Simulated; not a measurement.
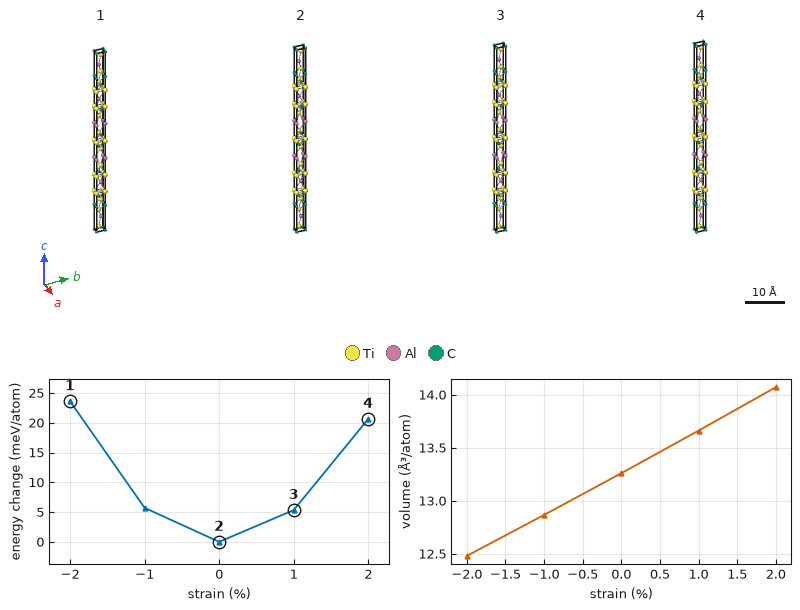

Members of a series of calculations on crystalline Ti5Al2C3 (set up in R-3m), marked on the first curve. A ball-and-stick model of the conventional cell (3 times the calculation's cell), seen slightly off an axis. Lengths and directions refer to the drawn axes.

Method: DFT PBE, scalar-relativistic, plane waves, PAW. (plane-wave cutoff 420 eV; k-point mesh 12 × 12 × 12; occupations gaussian; smearing width 0.1 eV; no spin polarisation)

**Describe the series.**

Equal strain along all axes, cell held, atoms relaxed. 1 (strain −2.0 %): energy change 23.6 meV/atom, volume 12.48 Å³ per atom. 2 (strain 0.0 %): energy change 0.0 meV/atom, volume 13.26 Å³ per atom. 3 (strain 1.0 %): energy change 5.3 meV/atom, volume 13.66 Å³ per atom. 4 (strain 2.0 %): energy change 20.6 meV/atom, volume 14.07 Å³ per atom. The rest compares 1 with 4. Cell: a = b 3.012 → 3.135 Å (+4.1 %), c 47.641 → 49.585 Å (+4.1 %). Volume +12.8 %. Among the bonded contacts that change: Al–Ti 2.818 → 2.977 to 2.997 Å, Ti–Ti 3.012 → 3.135 Å, C–Ti 2.160 → 2.234 Å.

Wall time of the runs with 10 atoms in the input, where recorded: PBE single point, 11 s; PBE relaxation (4 runs), 44 to 51 s each. They ran on 2 threads of AMD EPYC 9R45 (Zen 5). The times give a sense of scale, and aren't a controlled comparison. The hosts were shared, and the program was a development build.
